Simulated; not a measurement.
MgMnGe

Space group P4/nmm; not relaxed (largest force 0.8 eV/Å); the calculation finds a residual pressure of about −4 GPa at this fixed cell; spin-polarised. Net moment 4.7 μB in the 6-atom cell of the calculation; not all magnetic orders were tried. Another magnetic order may lie lower.

The calculation's input:

```
crystal:
  lattice:
    - [3.97, 0.0, 0.0]
    - [0.0, 3.97, 0.0]
    - [0.0, 0.0, 6.552]
  atoms:
    - { symbol: Mg, position: [0.5, 0.0, 0.1623] }
    - { symbol: Mg, position: [0.0, 0.5, 0.8377] }
    - { symbol: Mn, position: [0.0, 0.0, 0.5], spin: 4.0 }
    - { symbol: Mn, position: [0.5, 0.5, 0.5], spin: 4.0 }
    - { symbol: Ge, position: [0.5, 0.0, 0.7483] }
    - { symbol: Ge, position: [0.0, 0.5, 0.2517] }
magnetization:
  spin_polarized: true
basis:
  ecutwfc: 420
  fft_grid_basis: typed
kpoints:
  mp_grid: { grid: [8, 8, 6] }
hamiltonian:
  xc: pbe
  pseudopotentials: { kind: paw }
scf:
  occupations: { method: gaussian, width: 0.05 }
output:
  forces: true
  stress: true
  eigenvalues: true
  bader: true
  write_density: true
  volumetric_format: npy
  populations: true
  elf: true
```

Command:

```sh
dft run input.yaml --threads 2 --pin off --max-ram 4096MiB --backend cpu --events-out ev --progress --plain --runs-dir out
```

The picture shows the conventional cell (a = 3.97 Å, b = 3.97 Å, c = 6.55 Å, α = 90.00°, β = 90.00°, γ = 90.00°).

Method: DFT PBE, scalar-relativistic, plane waves, PAW.

**What will a map of ρ − Σ ρ(atoms) show?**

Ge–Mn (2.57 Å): Δρ is +0.04 e/Å³ at the midpoint. Ge–Mg (2.71 Å): Δρ is +0.06 e/Å³ at the midpoint. Mn–Mn (2.81 Å): Δρ is +0.03 e/Å³ at the midpoint. Mg–Mn (2.97 Å): Δρ is −0.005 e/Å³ at the midpoint. Over the whole cell, outside the masked cores, the largest gain, 0.07 e/Å³, lies 1.1 Å from a germanium nucleus and 1.6 Å from a magnesium one, and the largest loss lies at the edge of the masked core of Mg. In all about 0.15 e an atom is rearranged against the free atoms. Bader charges: Mg +1.51, Mn +0.04 and Ge −1.55 e. Among metals such charges hang on how the charge between the atoms is shared out.

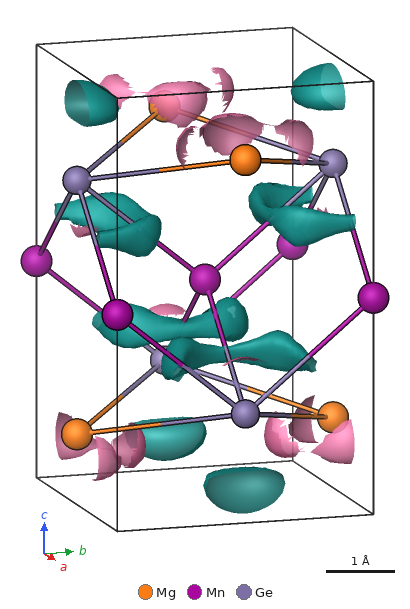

Computed deformation density: teal surfaces at +0.04 and pink ones at −0.04 e/Å³, in the conventional cell seen slightly off an axis (the regions close to the nuclei are left out).

Cores are masked to 0.9 Å (Mg), 0.9 Å (Mn) and 0.8 Å (Ge).

In a PAW calculation such maps are meaningful between the atoms, not at the nuclei.

The SCF state may not be the lowest one: other magnetic or orbital orders weren't excluded.

Cost: the run behind this (6 atoms in its input) took 1.9 min (wall time) on 2 threads of Arm Neoverse N1, with a peak memory of 0.72 GiB. The host was shared, and the program was a development build.
